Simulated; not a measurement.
AlN: several calculations on one system

Part 1: Vibrations

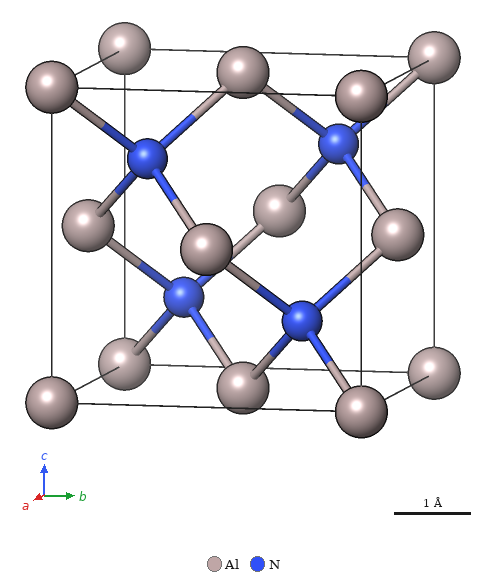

Phonons of a crystal of AlN relaxed at 30 GPa, space group F-43m (No. 216), at the zone centre. The picture is a ball-and-stick view of the conventional cell (4 times the calculation's cell), seen slightly off an axis. Lengths and directions refer to the drawn axes.

All numbers below come from an electronic-structure code, DFT PBE, scalar-relativistic, plane waves, PAW. Settings: plane-wave cutoff 420 eV; k-point mesh 10 × 10 × 10; occupations fixed; target pressure 30 GPa; no spin polarisation.

Frequencies are those without the non-analytic (LO–TO) term.

**List the optical modes.**

The calculation's cell holds 2 atoms, so there are 3 optical modes, in 1 level. The optical modes span T₂. No level is unstable.

| level | symmetry | frequency (cm⁻¹) | activity |
| --- | --- | --- | --- |
| 1 | T₂ | 754 | infrared- and Raman-active |

The modes drawn as arrows (one member of each degenerate set):

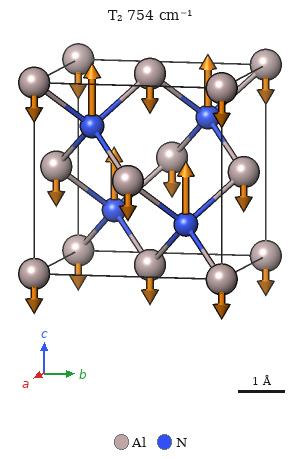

Part 2: One mode

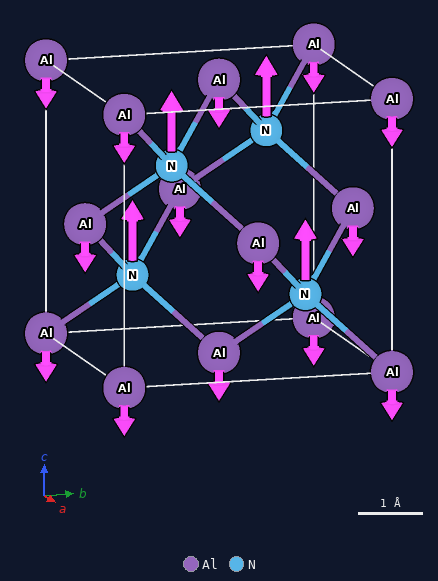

One vibrational mode of crystalline AlN relaxed at 1 GPa at the zone centre. The pink arrows are the displacements of the atoms (eigenvector over the root of the mass), of arbitrary overall length and sign. A ball-and-stick model of the conventional cell (4 times the calculation's cell), seen slightly off an axis. Lengths and directions refer to the drawn axes.

The calculation used DFT PBE, scalar-relativistic, plane waves, PAW. Settings: plane-wave cutoff 420 eV; k-point mesh 10 × 10 × 10; occupations fixed; target pressure 1 GPa; no spin polarisation.

Frequencies are those without the non-analytic (LO–TO) term.

**Give the symmetry, activity and frequency of this mode.**

This is the T₂ mode (triply degenerate; one member of the set is drawn) at 639 cm⁻¹, the only optical level, infrared- and Raman-active by symmetry. The N sublattice moves against the Al sublattice, along c; the kinetic energy is shared as N 66 %, Al 34 %. Its infrared intensity is 49 (D/Å)²/amu for the set. The value is the transverse one; the longitudinal partner lies at 873 cm⁻¹.

Part 3: Softest mode

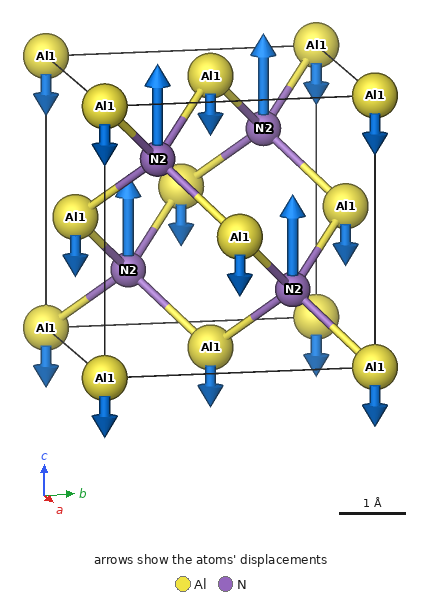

The lowest optical mode of crystalline AlN relaxed at 25 GPa, space group F-43m (No. 216), at the zone centre. The blue arrows give the relative displacements of the atoms. Style: ball-and-stick. Shown: the conventional cell (4 times the calculation's cell), slightly off an axis. Lengths and directions refer to the drawn axes.

The calculation used DFT PBEsol, scalar-relativistic, plane waves, PAW. (plane-wave cutoff 420 eV; k-point mesh 10 × 10 × 10; occupations fixed; target pressure 25 GPa; no spin polarisation)

Frequencies are those without the non-analytic (LO–TO) term.

Q: Is this crystal at a minimum with respect to the drawn distortion?

A: Yes: this softest mode has a real frequency, and so have all others here. That speaks for this wave vector alone: the rest of the zone wasn't checked in this run. This is the T₂ mode (triply degenerate; one member of the set is drawn) at 748 cm⁻¹, the only optical level, infrared- and Raman-active by symmetry. The N sublattice moves against the Al sublattice, along c; the kinetic energy is shared as N 66 %, Al 34 %. Its infrared intensity is 48 (D/Å)²/amu for the set. The value is the transverse one; the longitudinal partner lies at 982 cm⁻¹.

Wall-clock times: PBE phonon run (2 runs), 21 to 31 s each; PBEsol phonon run, 27 s. They ran on one thread of Arm Neoverse V1 or Arm Neoverse V2. Launch command: `dft run input.yaml --threads 1 --pin off --max-ram 3072MiB --backend cpu --events-out ev --progress --plain --runs-dir out`. Each time covers all that its run computed. The hosts were shared with other jobs. The program was a development build.
